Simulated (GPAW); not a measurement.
# FePt (Tetraferroplatinum) (P4/mmm) in GPAW: settings compared, part 2 of 2

GPAW 26.7.0. Earlier steps stand in the parts before.

**4. Density of states, PBE+U, collinear spin, ferromagnetic start**

The input, run.py:

```python
import numpy as np
from ase import Atoms
from ase.dft.bandgap import bandgap
from ase.io import write
from ase.units import GPa
from gpaw import GPAW, PW

atoms = Atoms(['Pt', 'Fe'],
              cell=[[2.7235, 0.0, 0.0],
                    [0.0, 2.7235, 0.0],
                    [0.0, 0.0, 3.72]],
              scaled_positions=[[0.5, 0.5, 0.5],
                                [0.0, 0.0, 0.0]],
              pbc=True)
atoms.set_initial_magnetic_moments([0.0, 3.0])

calc = GPAW(mode=PW(600),
            xc='PBE',
            kpts={'size': (7, 7, 5), 'gamma': True},
            occupations={'name': 'fermi-dirac', 'width': 0.05},
            setups={'Fe': ':d,2.0'},
            nbands=24,
            convergence={'density': 1e-05, 'energy': 1e-05},
            maxiter=150,
            txt='gpaw.txt')
atoms.calc = calc
energy = atoms.get_potential_energy()
forces = atoms.get_forces()
stress = atoms.get_stress()
calc.write('gs.gpw')
write('result.traj', atoms)
print(f'Energy: {energy:.6f} eV')
print('Forces (eV/A):')
print(forces.round(4))
print('Stress (GPa):', (stress / GPa).round(3))
print('Moments:', calc.get_magnetic_moments().round(3))
print('Fermi level:', round(calc.get_fermi_level(), 4), 'eV')
print(f'Gap: {bandgap(calc)[0]:.4f} eV, direct: {bandgap(calc, direct=True)[0]:.4f} eV')

dense = calc.fixed_density(kpts={'size': (10, 10, 7), 'gamma': True}, update_fermi_level=True,
                           nbands=34, convergence={'bands': 'CBM+6.0', 'eigenstates': 1e-6}, txt='dos.txt')
ef = dense.get_fermi_level()
dos = dense.dos(shift_fermi_level=False)
energies = np.linspace(ef - 14, ef + 6, 401)
spins = [0, 1]
columns = [energies] + [dos.raw_dos(energies, spin=s, width=0.05) for s in spins]
for symbol, l in [('Fe', 0), ('Fe', 1), ('Fe', 2), ('Pt', 0), ('Pt', 1), ('Pt', 2)]:
    for s in spins:
        columns.append(sum(dos.raw_pdos(energies, a=a.index, l=l, spin=s, width=0.05)
                           for a in atoms if a.symbol == symbol))
np.savetxt('dos.dat', np.array(columns).T, fmt='%.4f')
print('Fermi level on the dense mesh:', round(ef, 4), 'eV')
```

Potentials or basis: GPAW PAW data sets (gpaw-data 1.2.1), pw.

Command:

```
$ OMP_NUM_THREADS=1 python run.py
```

gpaw.txt:

```text
__  _  _
 | _ |_)|_||  |
 |__||  | ||/\| - 26.7.0

Input parameters:
  mode=PW(ecut=600.0),
  convergence={'density': 1e-05, 'energy': 1e-05},
  kpts=MonkhorstPack(size=(7, 7, 5), gamma=True),
  maxiter=150,
  nbands=24,
  occupations=Occupations(name='fermi-dirac', width=0.05),
  setups={'Fe': ':d,2.0'},
  xc=XC(name='PBE')

Diagonalizing LCAO Hamiltonian
Converting LCAO to pw mode
   .------.
  /|      |
 * |      |
 | |      |
 | | Pt   |
 | .------.
 |/      /
 Fe-----*

Atoms  # Å, Bohr magnetons
|   | symbol |        x |        y |        z |    initial magnetic moments |
|---|--------|----------|----------|----------|-----------------------------|
| 0 |     Pt | 1.361750 | 1.361750 | 1.860000 | ( 0.0000,  0.0000,  0.0000) |
[... 200 lines left out ...]

dipole moment: (-6.627117, -6.627117, -9.051910)  # |e|*Ang

Total magnetic moment: (0.000000, 0.000000, 3.558496)

Local magnetic moments
|        x |        y |        z |
|----------|----------|----------|
| 0.000000 | 0.000000 | 0.334881 |  # Pt   0
| 0.000000 | 0.000000 | 3.262252 |  # Fe   1

Fermi level: 11.191
Eigenvalues  # (at kpt = [0.000, 0.000, 0.000])
| band index |      eig [eV] | occ [0-1] |      eig [eV] | occ [0-1] |
|------------|---------------|-----------|---------------|-----------|
|          0 |       -41.811 |     1.000 |       -41.529 |     1.000 |
|        ... |               |           |               |           |
|          4 |         4.289 |     1.000 |         5.330 |     1.000 |
|          5 |         4.743 |     1.000 |         5.358 |     1.000 |
|          6 |         6.755 |     1.000 |         8.801 |     1.000 |
|          7 |         6.755 |     1.000 |         8.801 |     1.000 |
|          8 |         7.248 |     1.000 |        10.265 |     1.000 |
|          9 |         7.740 |     1.000 |        10.394 |     1.000 |
[... 8 lines left out ...]
|         18 |        28.565 |     0.000 |        28.255 |     0.000 |
|         19 |        29.388 |     0.000 |        30.376 |     0.000 |
|        ... |               |           |               |           |
|         23 |        33.773 |     0.000 |        33.989 |     0.000 |

No gap
No difference between direct/indirect transitions

Forces  # eV/Ang
|       x |        y |       z |
|---------|----------|---------|
| 0.00000 |  0.00000 | 0.00000 |  # Pt   0
| 0.00000 | -0.00000 | 0.00000 |  # Fe   1

Stress tensor  # eV/Ang^3
|         x |         y |         z |
|-----------|-----------|-----------|
| -0.064169 |  0.000000 |  0.000000 |
|  0.000000 | -0.064169 |  0.000000 |
|  0.000000 |  0.000000 | -0.061576 |

# Writing to gs.gpw (mode='')
```

Run time: 85 s. Hardware: 1 thread of Arm Neoverse V1, shared host; peak memory 0.29 GiB.

Results:

```
Free energy                          : -14.7891 eV
Pressure                             : 10.1 GPa
Band gap on the k mesh               : none (metal or under the smearing width)
Net moment                           : 3.56 μB per cell
Site moments                         : Pt +0.33; Fe +3.26 μB
Density of states at the Fermi level : 0.77 states/eV per cell
```

States per cell in windows of 1 eV (zero at the Fermi level; states under -8 eV left out):
```
from (eV)    up  down
     -8.0  0.19  0.14
     -7.0  1.06  0.36
     -6.0  1.67  0.95
     -5.0  2.30  1.34
     -4.0  2.03  1.07
     -3.0  1.53  1.24
     -2.0  1.39  0.76
     -1.0  0.52  1.22
      0.0  0.23  0.85
      1.0  0.18  2.19
      2.0  0.28  0.81
      3.0  0.26  0.37
      4.0  0.13  0.27
      5.0  0.31  0.16
```

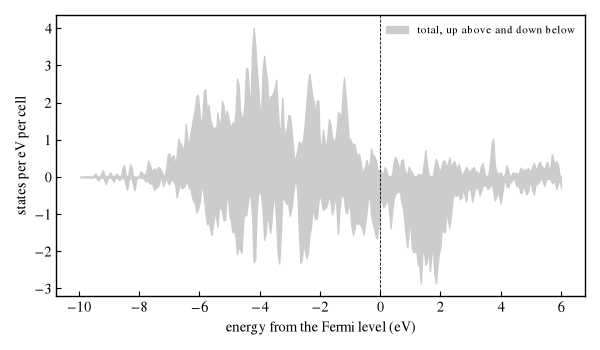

Density of states, up to where the computed bands end.

Caveat: the U is typed as a test and isn't derived for this compound. The run has no spin-orbit coupling, so splittings on Pt are missing.

**5. Density of states, PBE+U, collinear spin, ferromagnetic start**

run.py: that of step 4 with these lines changed.

```diff
@@ -20,3 +20,3 @@
             occupations={'name': 'fermi-dirac', 'width': 0.05},
-            setups={'Fe': ':d,2.0'},
+            setups={'Fe': ':d,3.0'},
             nbands=24,
```

Command:

```
$ OMP_NUM_THREADS=1 python run.py
```

It took 88 s on 1 thread of Arm Neoverse V1, shared host; peak memory 0.29 GiB.

It converged, with:

```
Free energy                          : -14.3455 eV
Pressure                             : 13.1 GPa
Band gap on the k mesh               : none (metal or under the smearing width)
Net moment                           : 3.65 μB per cell
Site moments                         : Pt +0.31; Fe +3.39 μB
Density of states at the Fermi level : 1.52 states/eV per cell
```

Stress tensor (GPa, compression positive):
```
12.83  0.00  0.00
 0.00 12.83  0.00
 0.00  0.00 13.51
```

Levels at points of the mesh, in eV from the Fermi level:
Spin up:
```csv
k point,band 10,band 11,band 12,band 13,band 14,band 15,band 16,band 17,band 18,band 19
"(0.00, 0.00, 0.00)",-4.13,-3.39,-1.16,-1.16,-0.73,1.95,9.37,11.40,11.40,17.32
```
Spin down:
| k point | band 8 | band 9 | band 10 | band 11 | band 12 | band 13 |
| --- | --- | --- | --- | --- | --- | --- |
| (0.00, 0.00, 0.00) | -2.34 | -1.15 | -0.77 | 1.30 | 2.13 | 2.36 |

States per cell in windows of 1 eV (zero at the Fermi level; states under -8 eV left out):
| from (eV) | up | down |
| --- | --- | --- |
| -8.0 | 0.36 | 0.15 |
| -7.0 | 1.64 | 0.39 |
| -6.0 | 2.02 | 0.98 |
| -5.0 | 2.29 | 1.28 |
| -4.0 | 1.32 | 1.09 |
| -3.0 | 1.34 | 1.21 |
| -2.0 | 1.35 | 0.79 |
| -1.0 | 0.39 | 1.10 |
| 0.0 | 0.21 | 0.76 |
| 1.0 | 0.20 | 1.86 |
| 2.0 | 0.28 | 1.26 |
| 3.0 | 0.23 | 0.39 |
| 4.0 | 0.19 | 0.33 |

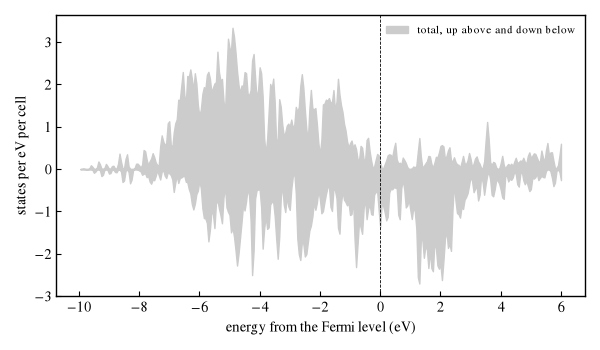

Density of states, up to where the computed bands end.

Caveat: the U is typed as a test and isn't derived for this compound. The state reached can hang on the start; a lower one may exist.

**6. Summary**

| level | U | gap on the mesh (eV) | pressure (GPa) | moment (μB) |
| --- | --- | --- | --- | --- |
| PBE | - | none | 4.3 | 3.28 |
| PBE+U | Fe d U = 1 eV | none | 7.1 | 3.43 |
| PBE+U | Fe d U = 2 eV | none | 10.1 | 3.56 |
| PBE+U | Fe d U = 3 eV | none | 13.1 | 3.65 |

Alike in all rows: task density of states; potentials or basis GPAW PAW data sets (gpaw-data 1.2.1), pw; spin collinear, ferromagnetic start; cell as given; k mesh 7 × 7 × 5; cutoff (eV) 600; smearing fermi-dirac 0.05 eV.

Every run on the cell as given and a fine mesh finds a metal. The pressure there spans 4.3 GPa (PBE) to 13.1 GPa (PBE+U); a positive pressure means that this level wants a larger cell, a negative one a smaller.

Caveats: the U is typed as a test and isn't derived for this compound (some runs).

Absolute energies hang on the potentials; compare differences alone.
